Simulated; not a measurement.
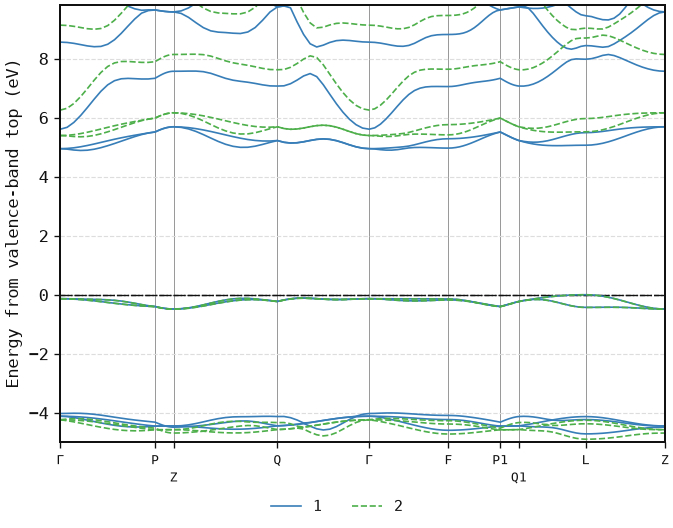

Band structures of CSO, space group R3m (No. 160), 3 atoms in the primitive cell (a = 6.588 Å, c = 6.071 Å (hexagonal axes)), by two methods on the same cell. Each is counted from its own valence-band top.

Which curve is which? The methods: r2SCAN, PBEsol.

1 is PBEsol; 2 is r2SCAN. PBEsol gives a gap of 4.89 eV along the path and r2SCAN gives a gap of 5.35 eV along the path.

Settings. PBEsol: built-in PAW, no spin polarisation, no spin-orbit coupling, 7×7×7 k mesh, 420 eV cutoff, Fermi-Dirac smearing of 0.05 eV. r2SCAN: built-in PAW, no spin polarisation, no spin-orbit coupling, 7×7×7 k mesh, 500 eV cutoff, Fermi-Dirac smearing of 0.05 eV.

In reduced coordinates of the cell that was run, P is (0.428, −0.572, 0.428), Z is (0.5, −0.5, 0.5), Q is (0.355, 0.355, 0.355), F is (0.5, −0.5, 0), P1 is (0.572, −0.428, −0.428), Q1 is (0.645, −0.355, −0.355) and L is (0.5, 0, 0). The PAW data sets were made with another functional. LDA, GGA and most meta-GGA functionals understate gaps. The cell comes from a database of computed structures, and whether it is the stable form of this composition wasn't checked.

Wall times with 3 atoms in the input: PBEsol band structure, 6 s; r2SCAN band structure, 9.7 s. They ran on 2 threads of AMD EPYC 7R13 (Zen 3). The times give a sense of scale, and aren't a controlled comparison. The hosts were shared with other jobs. The program was a development build.
